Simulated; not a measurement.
**A series of single points on ZnO**

System: ZnO (Amm2, 4 atoms in the cell).
Method: DFT PBE+D3(BJ), scalar-relativistic, plane waves, PAW, no spin polarisation.

The 6 runs differ only in the geometry, by a shift of atoms along one path in a fixed cell. The shift s is measured from run 4: O3 moves along the Cartesian direction (0.00, −1.00, 0.00). The structure derives from a Materials Project entry.

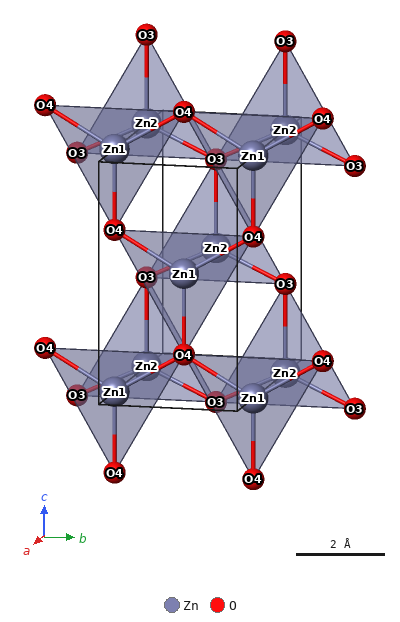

Figure 1. The structure of run 4 (polyhedral view of the cell 2 times as large as that of the calculation, set on its symmetry axes, seen slightly off an axis; polyhedra are completed across the faces of the cell; atoms are numbered from 1 in the order of the input).

### Input of run 4
```yaml
crystal:
  lattice:
    - [3.2662751495, 0.0, 0.0]
    - [-1.6331375747, 2.8286772553, 0.0]
    - [0.0, 0.0, 6.1688483439]
  atoms:
    - { symbol: Zn, position: [0.0, 0.0, 0.75] }
    - { symbol: Zn, position: [0.0, 0.0, 0.25] }
    - { symbol: O, position: [0.3651503248, 0.7303006495, 0.25] }
    - { symbol: O, position: [0.6666666667, 0.3333333333, 0.75] }
basis:
  ecutwfc: 420
kpoints:
  mp_grid: { grid: [12, 12, 6] }
hamiltonian:
  xc: pbe
  dispersion: d3bj
scf:
  occupations: { method: gaussian, width: 0.05 }
output:
  forces: true
  stress: true
  eigenvalues: true
```

Command:
```bash
dft run input.yaml --threads 1 --pin off --max-ram 2560MiB --backend cpu --events-out ev --progress --plain --runs-dir out
```

Lattice vectors (Å) and fractional positions of run 4:
```
   3.266275    0.000000    0.000000
  -1.633138    2.828677    0.000000
   0.000000    0.000000    6.168848
Zn  0.000000  0.000000  0.750000
Zn  0.000000  0.000000  0.250000
O   0.365150  0.730301  0.250000
O   0.666667  0.333333  0.750000
```

Run 2 differs from it as follows:
```diff
-    - { symbol: O, position: [0.3651503248, 0.7303006495, 0.25] }
+    - { symbol: O, position: [0.3969673162, 0.7939346324, 0.25] }
```

### Results, with one run withheld

```tsv
run	shift s of O3 (Å)	free energy per atom, from the lowest run given (meV)	pressure (GPa)	gap on the mesh (eV)	force along the path (eV/Å)
1	−0.2700	143.35	6.53	1.03	1.841
2	−0.1800	?	?	?	?
3	−0.0900	61.98	3.02	0.78	1.700
4	0.0000	26.55	1.52	0.64	1.417
5	0.0900	0.00	0.42	0.61	0.893
6	0.3600	59.94	2.45	0.55	−3.686
```

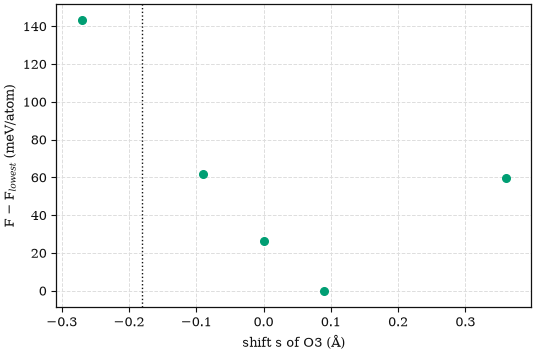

Figure 2. Free energy per atom of the runs given; the dotted line marks run 2.

What should run 2 give?

A cubic polynomial in the coordinate, fitted to the 5 runs given, misses them by at most 0.81 meV per atom. With x = s − 0.0180, it reads F = 19.544 − 330.39 x + 786.57 x² + 1534 x³ (meV per atom). At run 2 it gives 103.89 meV per atom, and the run itself gives 101.90. The slope of the fit gives a force −dF/ds of 1.846 eV/Å along the path (summed over the atoms that move), and the printed forces give 1.827 eV/Å. The fit has its minimum at s = 0.1649 Å. The gap on the mesh goes, without turning, from 1.03 eV in run 1 to 0.55 eV in run 6; run 2 has 0.98 eV. These are gaps of this functional on this mesh, which can miss the band edges; they aren't the measured gap.

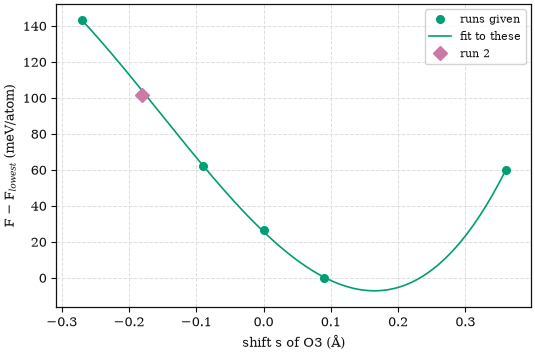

Figure 3. The fit and the withheld run.

### Output, shortened to warnings, some set-up lines, iterations and results (run 2)
```
Basis set: ecut = 420 eV, 1125 PW (Γ), exchange–correlation on 48×48×90 points (8 copies of the dense FFT grid, shifted against one another)
Symmetry: 4 space group operations
k-points: 172 of 864 (time reversal used)
Initial density: superposition of atomic densities (neutral atoms: chi_scale 0, normalization atom), corrected by the library's trained network
[...]
SCF iter   1: F=—  HF=-7773.055118 eV  |F-HF|=—  |Δ(HF+E_count)|=         —  Δρ=3.41e-3  dr2=4.92e-3  ethr=1.77e-3  ⟨swp⟩=5.9  Hψ=16783  notcnv=0
SCF iter   2: F=—  HF=-7773.055812 eV  |F-HF|=—  |Δ(HF+E_count)|=   6.94e-4  Δρ=1.24e-3  dr2=6.59e-4  ethr=1.37e-5  ⟨swp⟩=2.0  Hψ=8192  notcnv=0
SCF iter   3: F=—  HF=-7773.055720 eV  |F-HF|=—  |Δ(HF+E_count)|=   9.26e-5  Δρ=8.51e-4  dr2=4.81e-4  ethr=1.83e-6  ⟨swp⟩=2.0  Hψ=6215  notcnv=0
SCF iter   4: F=—  HF=-7773.055647 eV  |F-HF|=—  |Δ(HF+E_count)|=   7.29e-5  Δρ=2.61e-4  dr2=7.92e-5  ethr=1.33e-6  ⟨swp⟩=2.7  Hψ=6996  notcnv=0
SCF iter   5: F=—  HF=-7773.055595 eV  |F-HF|=—  |Δ(HF+E_count)|=   5.22e-5  Δρ=1.61e-4  dr2=2.22e-5  ethr=2.20e-7  ⟨swp⟩=2.6  Hψ=6830  notcnv=0
SCF iter   6: F=—  HF=-7773.055591 eV  |F-HF|=—  |Δ(HF+E_count)|=   3.29e-6  Δρ=9.97e-5  dr2=4.50e-6  ethr=6.17e-8  ⟨swp⟩=2.0  Hψ=6850  notcnv=0
SCF iter   7: F=—  HF=-7773.055590 eV  |F-HF|=—  |Δ(HF+E_count)|=   1.02e-6  Δρ=3.19e-5  dr2=5.15e-7  ethr=1.25e-8  ⟨swp⟩=2.0  Hψ=6492  notcnv=0
SCF iter   8: F=—  HF=-7773.055590 eV  |F-HF|=—  |Δ(HF+E_count)|=   3.47e-8  Δρ=1.90e-5  dr2=1.97e-7  ethr=1.43e-9  ⟨swp⟩=2.0  Hψ=6509  notcnv=0
SCF iter   9: F=—  HF=-7773.055590 eV  |F-HF|=—  |Δ(HF+E_count)|=   2.41e-8  Δρ=1.36e-5  dr2=1.08e-7  ethr=2.78e-10  ⟨swp⟩=4.3  Hψ=14044  notcnv=0
SCF iter  10: F=-7773.055590 eV  HF=-7773.055590 eV  |F-HF|=2.88e-9  |Δ(HF+E_count)|=   1.69e-8  Δρ=3.19e-6  dr2=8.15e-9  ethr=2.78e-10  ⟨swp⟩=4.2  Hψ=13663  notcnv=0
SCF 1 converged in 10 iterations: F = -7773.055590 eV  dr2 = 8.15e-9
SCF converged after 10 iterations
Free energy (F): -7773.055590 eV
Harris-Foulkes:  -7773.055590 eV  (|F-HF|=2.88e-9)
Internal energy: -7773.055590 eV  (E = F + TS)
E sigma→0 (E₀):  -7773.055590 eV
Fermi energy:    5.602989 eV
--- Per-component energies (eV) ---
  E_band       = -20.324834
  E_kinetic    = 610.533130
  E_local      = -4489.030667  (includes V_loc(G=0)·N_el)
  E_nonlocal   = 1329.230817
  E_hartree    = 1843.150120
  E_xc         = -420.075726
  E_vxc        = -289.731605  (∫ρ·V_xc dr)
  E_paw        = -3973.797767  (= ΣΔE_a)
  E_vpaw       = -867.631442  (= ΣTr[D̂ρ^β])
  E_aug_tail   = 0.004240  (compensation charges beyond the density's cutoff)
  E_ewald      = -2672.320642
  E_disp       = -0.749094  (pairwise vdW)
  E_smearing   = -0.000000  (= −TS)
  E_closure    = -0.000000  (closes the sum)
  Σ components = -7773.055590   (vs F -7773.055590, Δ=0.00e0)
--- Forces (eV/Å), atoms counted from 1 ---
  atom   1  Zn    -0.00000000    -0.02150016     0.00000000
  atom   2  Zn     0.00000000     1.76598757    -0.00000000
  atom   3  O     -0.00000000    -1.82656070     0.00000000
  atom   4  O      0.00000000     0.08208935    -0.00000000
  max |Σ_I F_I| component: 1.61e-5 eV/Å
--- Stress (GPa, compression-positive) ---
       16.171424      -0.000000      -0.000000
       -0.000000      -2.333917       0.000000
       -0.000000       0.000000       0.403749
  P = ⅓ Tr σ = 4.7471 GPa (47.471 kbar)
```

Timing: 6 timed runs behind this (PBE+D3(BJ) single point; inputs of 4 atoms) needed 6.9 to 7.8 s of wall time each (median 7.7 s), on one thread of AMD EPYC 9R45 (Zen 5). The hosts were shared, and the program was a development build.
